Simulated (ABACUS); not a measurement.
## InP: geometry relaxation (part 2 of 2)

Continued. System: InP (4 atoms in the cell). Method: Kohn-Sham DFT of a periodic cell, PBE, PseudoDojo NC SR 0.4.1 PBE standard, no spin polarisation (ABACUS 3.10.1); cutoff 966 eV, 6×6×3 k-mesh, fermi-dirac of 0.05 eV. The structure derives from a Materials Project entry.

Geometry of the input (Å; fractional positions):
```
4.1681  0.0000  0.0000
-2.0841  3.6097  0.0000
0.0000  0.0000  6.8400
In 0.3333  0.6667  0.0002
In 0.6667  0.3333  0.5002
P  0.3333  0.6667  0.3748
P  0.6667  0.3333  0.8748
```

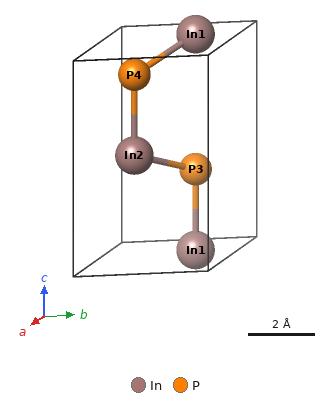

Figure 1. The geometry at step 1 of the log (ball-and-stick view of the cell of the calculation, seen slightly off an axis; atoms are numbered from 1 in the order of the input).

### Log, continued
```
 SETUP NONLOCAL PSEUDOPOTENTIALS IN PLANE WAVE BASIS
 In non-local projectors:
 projector 1 L=0
 projector 2 L=0
 projector 3 L=1
 projector 4 L=1
 projector 5 L=2
 projector 6 L=2
 P non-local projectors:
 projector 1 L=0
 projector 2 L=0
 projector 3 L=1
 projector 4 L=1
 projector 5 L=2
 projector 6 L=2
      TOTAL NUMBER OF NONLOCAL PROJECTORS = 72

 Init Non-Local PseudoPotential table :
 Init Non-Local-Pseudopotential done.

                                     npwx = 7259

 Make real space PAO into reciprocal space.
       max mesh points in Pseudopotential = 1001
     dq(describe PAO in reciprocal space) = 0.01
                                    max q = 1015

 number of pseudo atomic orbitals for In is 3
WARNING: norm of atomic wavefunction # 2 of atomic type In is 0.999992, renormalized
WARNING: norm of atomic wavefunction # 3 of atomic type In is 0.998067, renormalized

 number of pseudo atomic orbitals for P is 2
WARNING: norm of atomic wavefunction # 2 of atomic type P is 0.999977, renormalized

 -------------------------------------------
 SELF-CONSISTENT
 -------------------------------------------
                                 init_chg = atomic

 PW ALGORITHM --------------- ION=   1  ELEC=   1--------------------------------

 Notice: Threshold on eigenvalues was too large.
 hsover_error=0.36 > DRHO=0.207394
 Origin diag ethr = 0.01
 New diag ethr = 0.000576096

 Density error is 0.207915903327
                          Error Threshold = 0.000576095663698
----------------------------------------------------------
     Energy           Rydberg                 eV
----------------------------------------------------------
 E_KohnSham     -293.5231014207      -3993.5866739537
 E_Harris       -295.4020824194      -4019.1515219696
 E_Fermi        0.4603002276         6.2627058857
----------------------------------------------------------

 PW ALGORITHM --------------- ION=   1  ELEC=   2--------------------------------

 Density error is 0.0191529620309
                          Error Threshold = 0.000577544175908
----------------------------------------------------------
     Energy           Rydberg                 eV
----------------------------------------------------------
 E_KohnSham     -293.5721159910      -3994.2535513942
 E_Harris       -292.6704870378      -3981.9862601490
 E_Fermi        0.5055756298         6.8787093347
----------------------------------------------------------

 PW ALGORITHM --------------- ION=   1  ELEC=   3--------------------------------

 Density error is 0.00129465714042
                          Error Threshold = 5.32026723081e-05
----------------------------------------------------------
     Energy           Rydberg                 eV
----------------------------------------------------------
 E_KohnSham     -293.5760123147      -3994.3065635981
 E_Harris       -293.4929482262      -3993.1764186952
 E_Fermi        0.4988855004         6.7876854555
----------------------------------------------------------

 PW ALGORITHM --------------- ION=   1  ELEC=   4--------------------------------

 Density error is 2.96792710969e-05
                          Error Threshold = 3.59626983451e-06
----------------------------------------------------------
     Energy           Rydberg                 eV
----------------------------------------------------------
 E_KohnSham     -293.5761225373      -3994.3080632528
 E_Harris       -293.5961022600      -3994.5799013273
 E_Fermi        0.5018890485         6.8285508238
----------------------------------------------------------

 PW ALGORITHM --------------- ION=   1  ELEC=   5--------------------------------

 Density error is 3.78989821119e-06
                          Error Threshold = 8.24424197137e-08
----------------------------------------------------------
     Energy           Rydberg                 eV
----------------------------------------------------------
 E_KohnSham     -293.5761385760      -3994.3082814718
 E_Harris       -293.5666979796      -3994.1798355682
 E_Fermi        0.5022470484         6.8334216615
----------------------------------------------------------

 PW ALGORITHM --------------- ION=   1  ELEC=   6--------------------------------

 Density error is 2.48873396709e-07
                          Error Threshold = 1.05274950311e-08
----------------------------------------------------------
     Energy           Rydberg                 eV
----------------------------------------------------------
 E_KohnSham     -293.5761399597      -3994.3083002976
 E_Harris       -293.5708770501      -3994.2366947387
 E_Fermi        0.5025165822         6.8370888572
----------------------------------------------------------

 PW ALGORITHM --------------- ION=   1  ELEC=   7--------------------------------

 Density error is 1.08605660224e-08
                          Error Threshold = 6.91314990858e-10
----------------------------------------------------------
     Energy           Rydberg                 eV
----------------------------------------------------------
 E_KohnSham     -293.5761400445      -3994.3083014508
 E_Harris       -293.5756778469      -3994.3020129304
 E_Fermi        0.5025457452         6.8374856398
----------------------------------------------------------

 PW ALGORITHM --------------- ION=   1  ELEC=   8--------------------------------

 Density error is 9.29715884876e-10
                          Error Threshold = 3.01682389512e-11
----------------------------------------------------------
     Energy           Rydberg                 eV
----------------------------------------------------------
 E_KohnSham     -293.5761400521      -3994.3083015544
 E_KS(sigma->0) -293.5761356401      -3994.3082415264
 E_Harris       -293.5760807393      -3994.3074945626
 E_band         -8.6834094699        -118.1438468574
 E_one_elec     -104.2931931468      -1418.9816894104
 E_Hartree      75.4090734722        1025.9930801225
 E_xc           -88.3718686181       -1202.3609561139
 E_Ewald        -176.3201429354      -2398.9586160965
 E_entropy(-TS) -0.0000088239        -0.0001200560
 E_descf        0.0000000000         0.0000000000
 E_exx          0.0000000000         0.0000000000
 E_Fermi        0.5025486966         6.8375257962
----------------------------------------------------------

 charge density convergence is achieved
 final etot is -3994.3083016 eV
 EFERMI = 6.8375257962 eV

 STATE ENERGY(eV) AND OCCUPATIONS    NSPIN == 1
 1/4 kpoint (Cartesian) = 0.0000 0.0000 0.0000 (7259 pws)
       1       -7.71723      0.0185185
       2       -7.62059      0.0185185
       3       -7.61513      0.0185185
       4       -7.61513      0.0185185
       5       -7.59639      0.0185185
       6       -7.59639      0.0185185
       7       -7.50892      0.0185185
       8       -7.50892      0.0185185
       9       -7.48026      0.0185185
      10       -7.48026      0.0185185
      11       -4.67078      0.0185185
      12       -3.10142      0.0185185
      13        1.03858      0.0185185
      14        5.60804      0.0185185
      15        5.60804      0.0185185
      16        6.46774      0.0185072
      17        6.57218      0.0184272
      18        6.57218      0.0184272
      19        7.06373    0.000198677
      20        7.70858    5.03155e-10
      21        10.5214    1.86170e-34
      22        10.5214    1.86170e-34

 2/4 kpoint (Cartesian) = -0.039621 0.022875 0.0000 (7243 pws)
       1       -7.73023       0.111111
       2       -7.64305       0.111111
       3       -7.61008       0.111111
       4       -7.60454       0.111111
       5       -7.58284       0.111111
       6       -7.58250       0.111111
       7       -7.51347       0.111111
       8       -7.50734       0.111111
       9       -7.48773       0.111111
      10       -7.47735       0.111111
      11       -4.41267       0.111111
      12       -2.91866       0.111111
      13        1.15286       0.111111
      14        4.22005       0.111111
      15        4.76169       0.111111
      16        5.21673       0.111111
      17        6.18265       0.111111
      18        6.31222       0.111108
      19        8.39268    3.45015e-15
      20        8.75288    2.56559e-18
      21        10.3262    5.53745e-32
      22        10.9640    1.59865e-37

 3/4 kpoint (Cartesian) = -0.079242 0.045750 0.0000 (7226 pws)
       1       -7.75593       0.111111
       2       -7.69503       0.111111
       3       -7.59359       0.111111
       4       -7.58934       0.111111
       5       -7.55666       0.111111
       6       -7.55481       0.111111
       7       -7.52183       0.111111
       8       -7.50102       0.111111
       9       -7.49638       0.111111
      10       -7.47065       0.111111
      11       -3.73009       0.111111
      12       -2.54647       0.111111
      13        1.12942       0.111111
      14        2.78668       0.111111
      15        3.20839       0.111111
      16        4.62645       0.111111
      17        5.36699       0.111111
      18        5.84174       0.111111
      19        8.58959    6.72168e-17
      20        8.98995    2.23911e-20
      21        10.5208    1.13042e-33
      22        11.3133    1.47810e-40

 4/4 kpoint (Cartesian) = 0.11886 0.20588 0.0000 (7176 pws)
       1       -7.76801      0.0555556
       2       -7.72062      0.0555556
       3       -7.58662      0.0555556
       4       -7.58512      0.0555556
       5       -7.54513      0.0555556
       6       -7.54052      0.0555556
       7       -7.52662      0.0555556
       8       -7.50604      0.0555556
       9       -7.48682      0.0555556
      10       -7.46624      0.0555556
      11       -3.14908      0.0555556
      12       -2.49168      0.0555556
      13       0.973086      0.0555556
      14        1.81616      0.0555556
      15        3.27630      0.0555556
      16        4.38429      0.0555556
      17        4.74298      0.0555556
      18        5.63335      0.0555556
      19        8.43988    6.71186e-16
      20        9.00389    8.47003e-21
      21        10.2435    1.44790e-31
      22        11.3270    5.62284e-41

------------------------------------------------------------------------------------------
 TOTAL-FORCE (eV/Angstrom)
------------------------------------------------------------------------------------------
                       In1         0.0000000000         0.0000000000        -0.0131553805
                       In2         0.0000000000         0.0000000000        -0.0131553805
                        P1         0.0000000000         0.0000000000         0.0131553805
                        P2         0.0000000000         0.0000000000         0.0131553805
------------------------------------------------------------------------------------------

----------------------------------------------------------------
 TOTAL-STRESS (KBAR)
----------------------------------------------------------------
         0.4288202820         0.0000000000         0.0000000000
         0.0000000000         0.4288202820         0.0000000000
         0.0000000000        -0.0000000000         0.8176033091
----------------------------------------------------------------
 TOTAL-PRESSURE: 0.558415 KBAR

 --------------------------------------------
 !FINAL_ETOT_IS -3994.3083015543993497 eV
 --------------------------------------------
```

### File opt.log
```
      Step          Energy          fmax
BFGS:    0    -3994.291907        0.291192
BFGS:    1    -3994.295338        0.259098
BFGS:    2    -3994.308302        0.013496
```

### Standard output
```
ABACUS v3.10.1

               Atomic-orbital Based Ab-initio Computation at UStc

%%%%%%%%%%%%%%%%%%%%%%%%%%%%%%%%%%%%%%%%%%%%%%%%%%%%%%%%%%%%%%%%%%%%%%%%%%%%%%%%%%%%%%%%%%%%%%%%%%%%%%%%%
 Warning: the number of valence electrons in pseudopotential > 3 for In: [Kr] 4d10 5s2 5p1
 Pseudopotentials with additional electrons can yield (more) accurate outcomes, but may be less efficient.
 If you're confident that your chosen pseudopotential is appropriate, you can safely ignore this warning.
%%%%%%%%%%%%%%%%%%%%%%%%%%%%%%%%%%%%%%%%%%%%%%%%%%%%%%%%%%%%%%%%%%%%%%%%%%%%%%%%%%%%%%%%%%%%%%%%%%%%%%%%%

 UNIFORM GRID DIM        : 45 * 45 * 72
 UNIFORM GRID DIM(BIG)   : 45 * 45 * 72
 ---------------------------------------------------------
 Self-consistent calculations for electrons
 ---------------------------------------------------------
 SPIN    KPOINTS         PROCESSORS  THREADS
 1       14              4           4
 ---------------------------------------------------------
 Use plane wave basis
 ---------------------------------------------------------
 ELEMENT NATOM       XC
 In      2
 P       2
 ---------------------------------------------------------
 Initial plane wave basis and FFT box
 ---------------------------------------------------------
 -------------------------------------------
 SELF-CONSISTENT :
 -------------------------------------------
 START CHARGE      : atomic
 ITER       ETOT/eV          EDIFF/eV         DRHO
 DA1     -3.99358667e+03   0.00000000e+00   2.0792e-01
 DA2     -3.99425355e+03  -6.66877441e-01   1.9153e-02
 DA3     -3.99430656e+03  -5.30122039e-02   1.2947e-03
 DA4     -3.99430806e+03  -1.49965470e-03   2.9679e-05
 DA5     -3.99430828e+03  -2.18218954e-04   3.7899e-06
 DA6     -3.99430830e+03  -1.88258000e-05   2.4887e-07
 DA7     -3.99430830e+03  -1.15320141e-06   1.0861e-08
 DA8     -3.99430830e+03  -1.03626341e-07   9.2972e-10
----------------------------------------------------------------
 TOTAL-STRESS (KBAR)
----------------------------------------------------------------
         0.4288202820         0.0000000000         0.0000000000
         0.0000000000         0.4288202820         0.0000000000
         0.0000000000        -0.0000000000         0.8176033091
----------------------------------------------------------------
 TOTAL-PRESSURE: 0.558415 KBAR
```

### Trajectory as extended XYZ (Å, eV, eV/Å), 3 frames, from step=0 to step=2
```
4
Lattice="4.1681 0.0000 0.0000 -2.0841 3.6097 0.0000 0.0000 0.0000 6.8400" Properties=species:S:1:pos:R:3:forces:R:3 step=0 energy=-3994.29191 pressure_GPa=1.81
In    0.0000    2.4065    0.0013    0.0000   0.0000   0.0072
In    2.0841    1.2032    3.4213    0.0000   0.0000   0.0072
P     0.0000    2.4065    2.5637    0.0000   0.0000  -0.0072
P     2.0841    1.2032    5.9837    0.0000   0.0000  -0.0072
4
Lattice="4.1724 0.0000 0.0000 -2.0862 3.6134 0.0000 0.0000 0.0000 6.8471" Properties=species:S:1:pos:R:3:forces:R:3 step=1 energy=-3994.29534 pressure_GPa=1.60
In    0.0000    2.4090    0.0014    0.0000   0.0000   0.0049
In    2.0862    1.2045    3.4250    0.0000   0.0000   0.0049
P     0.0000    2.4090    2.5662    0.0000   0.0000  -0.0049
P     2.0862    1.2045    5.9898    0.0000   0.0000  -0.0049
4
Lattice="4.2065 0.0000 0.0000 -2.1033 3.6430 -0.0000 -0.0000 0.0000 6.9033" Properties=species:S:1:pos:R:3:forces:R:3 step=2 energy=-3994.30830 pressure_GPa=0.06
In    0.0000    2.4286    0.0021    0.0000   0.0000  -0.0132
In    2.1033    1.2143    3.4537    0.0000   0.0000  -0.0132
P     0.0000    2.4286    2.5867    0.0000   0.0000   0.0132
P     2.1033    1.2143    6.0383    0.0000   0.0000   0.0132
```

### Key numbers

```tsv
quantity	value
outcome	converged
space group (tolerance 0.01 Å)	P6₃mc (186)
electrons treated	36
free energy	−3994.3083 eV
Fermi energy	6.838 eV
gap on the k-point mesh	0.49 eV
pressure	0.06 GPa
final volume	105.79 Å³
largest force (length of the vector) at the end	0.013 eV/Å
final cell	a = 4.207 Å, b = 4.207 Å, c = 6.903 Å, α = 90.00°, β = 90.00°, γ = 120.00°
hardware	4 threads of Intel Xeon @ 2.50GHz (Skylake/Cascade Lake), 16 GiB of memory available, shared host
```
